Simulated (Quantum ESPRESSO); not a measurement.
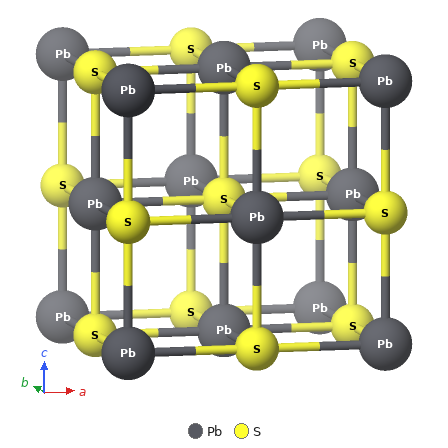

System: PbS, space group Fm-3m (No. 225). The picture shows the conventional cell.

Input file:
```
&CONTROL
  calculation = 'scf'
  prefix = 'pwscf'
  outdir = './tmp'
  pseudo_dir = './pseudo'
  tprnfor = .true.
  tstress = .true.
  disk_io = 'nowf'
/
&SYSTEM
  ibrav = 0
  nat = 2
  ntyp = 2
  ecutwfc = 56
  nbnd = 14
  input_dft = 'bhandhlyp'
  occupations = 'fixed'
  nqx1 = 2
  nqx2 = 2
  nqx3 = 2
  ecutfock = 112
/
&ELECTRONS
  conv_thr = 1d-07
  electron_maxstep = 120
  mixing_beta = 0.5
  adaptive_thr = .true.
/
ATOMIC_SPECIES
Pb   207.2000 Pb_ONCV_PBE-1.2.upf
S     32.0600 S_ONCV_PBE-1.2.upf
CELL_PARAMETERS angstrom
   0.0000000000    2.9657500000    2.9657500000
   2.9657500000    0.0000000000    2.9657500000
   2.9657500000    2.9657500000    0.0000000000
ATOMIC_POSITIONS crystal
Pb     0.0000000000    0.0000000000    0.0000000000
S      0.5000000000    0.5000000000    0.5000000000
K_POINTS automatic
4 4 4 0 0 0
```

Run as:
```bash
OMP_NUM_THREADS=1 mpirun -n 2 pw.x -in pw.in > pw.out
```

Computed with Quantum ESPRESSO 7.5: plane-wave DFT, no spin polarisation; energies at scaled volumes of the given cell, shape and fractions fixed, counted from the fit's minimum, third-order Birch-Murnaghan fit. Level: BHandHLYP.

| setting | value |
| --- | --- |
| k mesh | 4×4×4 |
| occupations | fixed |
| potentials | SG15 PBE 1.2 |
| wave cutoff | 761.9 eV |
| density cutoff | 3048 eV |
| program settings | exchange q mesh 2,2,2 |

Describe the result: the energy and pressure against volume. The volume takes the values 24.52, 25.04, 25.56, 26.09, 26.61, 27.13, 27.65 Å³/atom.

A third-order Birch–Murnaghan fit gives V0 = 25.98 Å³/atom, B0 = 61.6 GPa and B′ = 4.5. The energy is 17.52 meV/atom at volume 24.52 Å³/atom and 18.43 meV/atom at 27.65 Å³/atom; the lowest computed point is at volume 26.09 Å³/atom (0.08 meV/atom), in a single well. The pressure falls from −9.32 GPa at volume 24.52 Å³/atom to −14.73 GPa at 27.65 Å³/atom.

| volume (Å³/atom) | energy (meV/atom) | pressure (GPa) |
| --- | --- | --- |
| 24.52 | 17.52 | −9.32 |
| 25.04 | 6.95 | −10.52 |
| 25.56 | 1.33 | −11.59 |
| 26.09 | 0.08 | −12.53 |
| 26.61 | 2.79 | −13.36 |
| 27.13 | 9.01 | −14.09 |
| 27.65 | 18.43 | −14.73 |

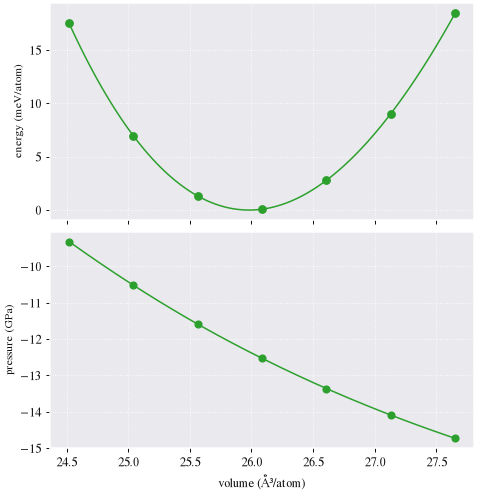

Limits of the calculation: coarse k mesh; coarse mesh for exact exchange; the fit and the printed pressures may not fully agree, or the minimum may lie near the end of the range; potentials made for another functional; spin-orbit coupling left out, heavy elements.

Timing: the BHandHLYP equation of state behind this (2 atoms in its input) needed 5.8 min of wall time on 2 MPI ranks of Arm Neoverse V1. The host was shared, so the time is rough.
